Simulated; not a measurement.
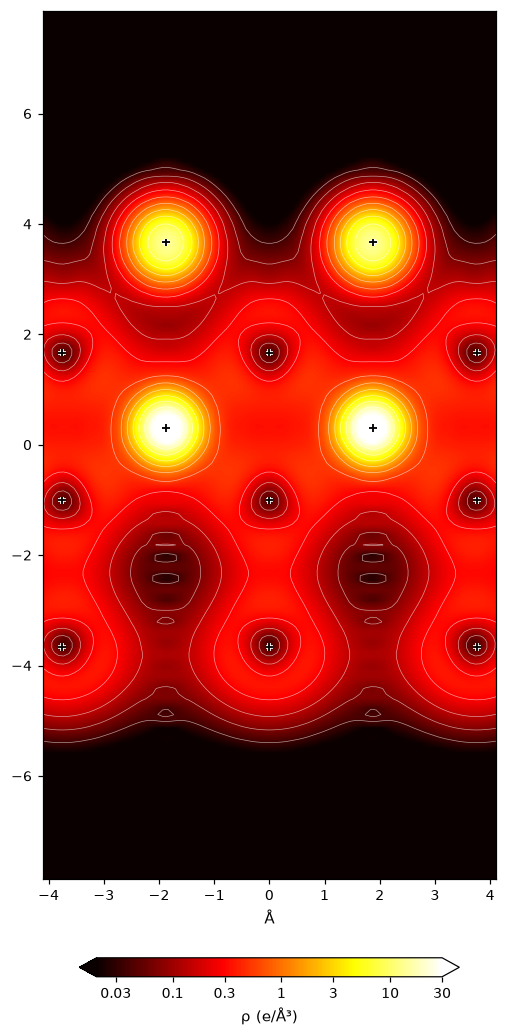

The valence electron density on a plane through atoms (crosses mark nuclei in the plane).

Computed with an electronic-structure code, DFT PBEsol, scalar-relativistic, plane waves, PAW.

Candidates:
A. NiGe (slab), a = 3.44 Å, b = 5.31 Å, c = 25.90 Å, α = 90.00°, β = 90.00°, γ = 90.00°. Not relaxed (largest force component 1.7 eV/Å); the program warned that a starting moment wasn't kept; spin-polarised, but the moments vanished.
B. Co$_{3}$Si$_{6}$F (slab), a = 3.76 Å, b = 3.76 Å, c = 25.64 Å, α = 90.00°, β = 90.00°, γ = 90.00°. Computed without spin polarisation.

> Which system is this?

Candidate B: Co$_{3}$Si$_{6}$F on the (100) plane of the calculation cell, a cut from vacuum to vacuum, which holds Si, Co and F. Co–Si (2.29 Å): ρ at the midpoint is about 0.52 e/Å³. Si–F (2.74 Å): the density is about 0.15 e/Å³ at the midpoint.

Timing: of two timed runs behind this (inputs of 10 to 16 atoms), the shorter needed 97 s of wall time and the longer 1.9 min, on 2 to 4 threads of Intel Xeon 6975P-C (Granite Rapids). The hosts were shared with other jobs. The program was a development build.
